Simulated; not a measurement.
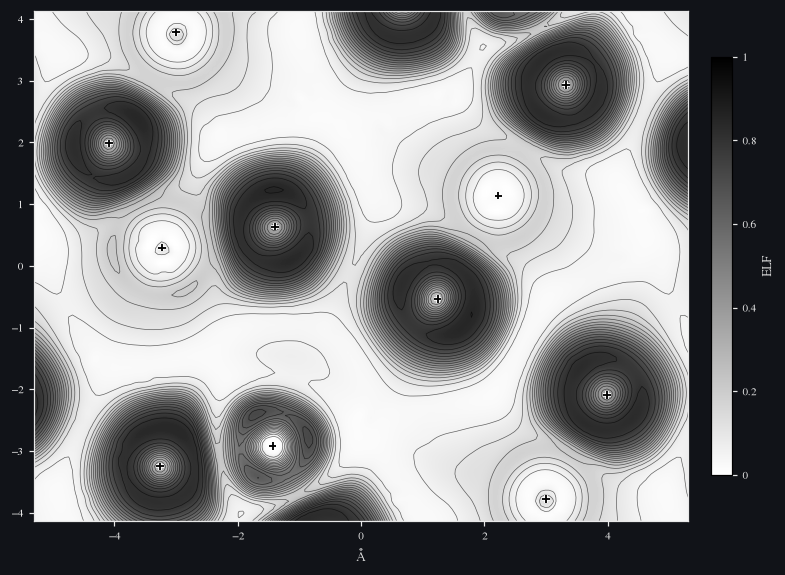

The ELF on a plane through atoms (crosses mark nuclei in the plane).

These are results of an electronic-structure code, DFT PBE, scalar-relativistic, plane waves, PAW, not measurements.

Candidates:
A. LaSi3Pt, a = 4.38 Å, b = 4.38 Å, c = 9.67 Å, α = 90.00°, β = 90.00°, γ = 90.00°. Space group I4mm; a generated structure, not necessarily the stable one; computed without spin polarisation.
B. TiGa15O24 (cell with a defect), a = 7.64 Å, b = 7.76 Å, c = 8.52 Å, α = 72.52°, β = 75.43°, γ = 67.18°. Spin-polarised.

**Which system is this?**

Candidate B: TiGa15O24 on the (111) plane of the calculation cell, which holds Ti, Ga and O. Ti–O (1.86 Å): the ELF peaks at about 0.80 in the valence shell of O, 0.6 Å from its nucleus, and is about 0.25 at the midpoint: no shared electron pair shows on this line. Ga–O (1.86 Å): the ELF peaks at about 0.80 in the valence shell of O, 0.6 Å from its nucleus, and is about 0.40 at the midpoint.

Wall time of the runs: PBE cell relaxation (5 atoms), 2.4 min on 2 threads of Arm Neoverse V2; PBE relaxation (40 atoms), 3.6 min on 8 threads of Arm Neoverse V1. This isn't a like-for-like benchmark. The hosts were shared, and the program was a development build.
